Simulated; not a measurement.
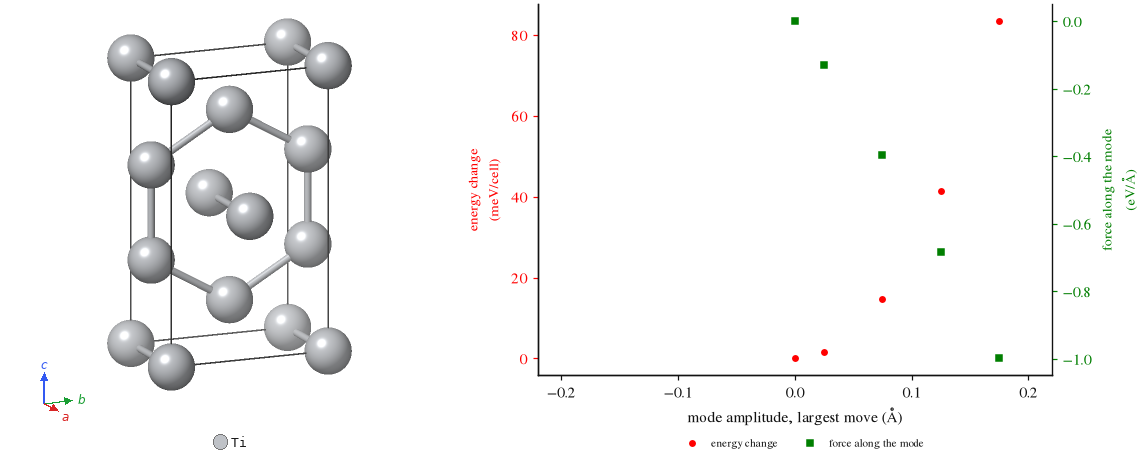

The plot gives the computed energy change and force along the mode against mode amplitude for Ti, space group P6/mmm (No. 191). The cell is drawn beside the plot.

Structure:
```
CELL_PARAMETERS angstrom
0.00000 0.00000 2.82456
4.56802 0.00000 0.00000
0.00000 7.91205 0.00000
ATOMIC_POSITIONS crystal
Ti 0.00000 0.50000 0.50000
Ti 0.00000 0.00000 0.00000
Ti 0.50000 0.00000 0.33333
Ti 0.50000 0.50000 0.83333
Ti 0.50000 0.50000 0.16667
Ti 0.50000 0.00000 0.66667
```

Displacement pattern for amplitude 1 (x, y, z for each atom, in the order of the cell):
| atom | x | y | z |
| --- | --- | --- | --- |
| Ti1 | 1.00 | 0.00 | 0.00 |
| Ti2 | −1.00 | 0.00 | 0.00 |
| Ti3 | 0.38 | 0.00 | 0.00 |
| Ti4 | −0.38 | 0.00 | 0.00 |
| Ti5 | −0.38 | 0.00 | 0.00 |
| Ti6 | 0.38 | 0.00 | 0.00 |

Computed with an electronic-structure code: a normal mode of the cell frozen into a crystal at growing amplitude, by plane-wave density functional theory with PAW datasets, free energies less that of the undisturbed cell; scalar-relativistic. Level: r2SCAN, no spin polarisation.

| setting | value |
| --- | --- |
| wave cutoff | 500 eV |
| k mesh | 16×10×6 |
| occupations | Gaussian |
| smearing width | 0.15 eV |
| k shift | (0, 0, 0) (mesh steps) |
| start | relaxed |

The points at mode amplitude −0.15, −0.05, 0.1 and 0.2 follow from computed ones by symmetry.

The points at mode amplitude −0.200 Å, −0.150 Å, −0.100 Å, −0.050 Å, 0.050 Å, 0.100 Å, 0.150 Å and 0.200 Å are left out of the plot. What values does the calculation give there?

| mode amplitude, largest move (Å) | energy change (meV/cell) | force along the mode (eV/Å) |
| --- | --- | --- |
| −0.200 | 110.4 | 1.17 |
| −0.150 | 60.4 | 0.84 |
| −0.100 | 26.3 | 0.54 |
| −0.050 | 6.5 | 0.26 |
| 0.050 | 6.5 | −0.26 |
| 0.100 | 26.3 | −0.54 |
| 0.150 | 60.4 | −0.84 |
| 0.200 | 110.4 | −1.17 |

Time and hardware: 9 of the runs behind this (r2SCAN single point; inputs of 6 atoms) took 31 to 52 s of wall time each (median 42 s), on 2 threads of virtual AMD Turin (Zen 5). Launch command: `dft run input.yaml --threads 2 --pin off --max-ram 5120MiB --backend cpu --events-out ev --progress --plain --runs-dir out`. The hosts were shared with other jobs. The program was a development build.
